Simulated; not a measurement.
Consider CsNiCl₃.

Space group P6_3/mmc; spin-polarised. Net moment 4.0 μB in the 10-atom cell of the calculation; other magnetic orders weren't tried.

The calculation's input:

```
crystal:
  lattice:
    - [7.1185, 0.0, 0.0]
    - [-3.55925, 6.1648018368, 0.0]
    - [0.0, 0.0, 5.9085]
  atoms:
    - { symbol: Cs, position: [0.3333333333, 0.6666666667, 0.75] }
    - { symbol: Cs, position: [0.6666666667, 0.3333333333, 0.25] }
    - { symbol: Ni, position: [0.0, 0.0, 0.0], spin: 2.0 }
    - { symbol: Ni, position: [0.0, 0.0, 0.5], spin: 2.0 }
    - { symbol: Cl, position: [0.15432, 0.30864, 0.25] }
    - { symbol: Cl, position: [0.84568, 0.15432, 0.75] }
    - { symbol: Cl, position: [0.69136, 0.84568, 0.25] }
    - { symbol: Cl, position: [0.84568, 0.69136, 0.75] }
    - { symbol: Cl, position: [0.15432, 0.84568, 0.25] }
    - { symbol: Cl, position: [0.30864, 0.15432, 0.75] }
magnetization:
  spin_polarized: true
basis:
  ecutwfc: 420
  fft_grid_basis: typed
kpoints:
  mp_grid: { grid: [6, 6, 4] }
hamiltonian:
  xc: pbe
  pseudopotentials: { kind: paw }
scf:
  occupations: { method: gaussian, width: 0.05 }
output:
  forces: true
  stress: true
  eigenvalues: true
  bader: true
  write_density: true
  volumetric_format: npy
  populations: true
  elf: true
```

Run with:

```sh
dft run input.yaml --threads 2 --pin off --max-ram 4096MiB --backend cpu --events-out ev --progress --plain --runs-dir out
```

The picture shows the conventional cell (a = 7.12 Å, b = 7.12 Å, c = 5.91 Å, α = 90.00°, β = 90.00°, γ = 120.00°).

Computed with DFT PBE, scalar-relativistic, plane waves, PAW.

How does the converged density differ from a superposition of free atoms?

Answer. Cl–Ni (2.41 Å): Δρ is +0.04 e/Å³ at the midpoint.
Ni–Ni (2.95 Å): Δρ is −0.017 e/Å³ at the midpoint.
Cl–Cs (3.56 Å): Δρ is about zero at the midpoint, so little or no bond charge builds up halfway.
Over the whole cell, outside the masked cores, the largest gain lies at the edge of the masked core of Cl, and the largest loss lies at the edge of the masked core of Ni.
In all about 0.17 e an atom is rearranged against the free atoms.
Bader charges: Cs +0.87, Ni +0.97 and Cl −0.61 e.

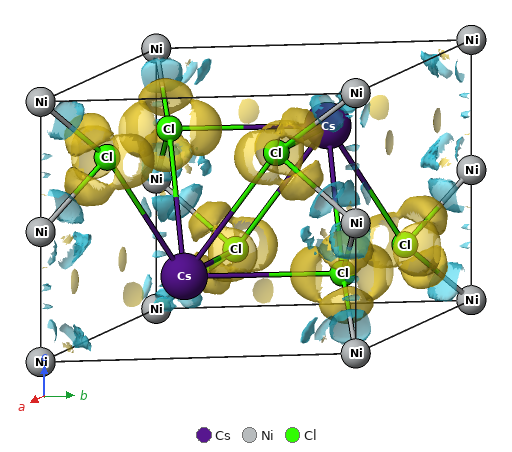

Computed deformation density: yellow surfaces at +0.03 and cyan ones at −0.03 e/Å³, in the conventional cell seen slightly off an axis (the regions close to the nuclei are left out).

Cores are masked to 1.0 Å (Cs), 0.8 Å (Ni) and 0.7 Å (Cl).

Core electrons are frozen (PAW), so the fields are smoothed inside the atomic spheres.

Cost of the run: 3.1 min on 2 threads of Intel(R) Xeon(R) Processor @ 2.50GHz (Skylake/Cascade Lake), with other jobs on the host, peak memory 0.89 GiB.
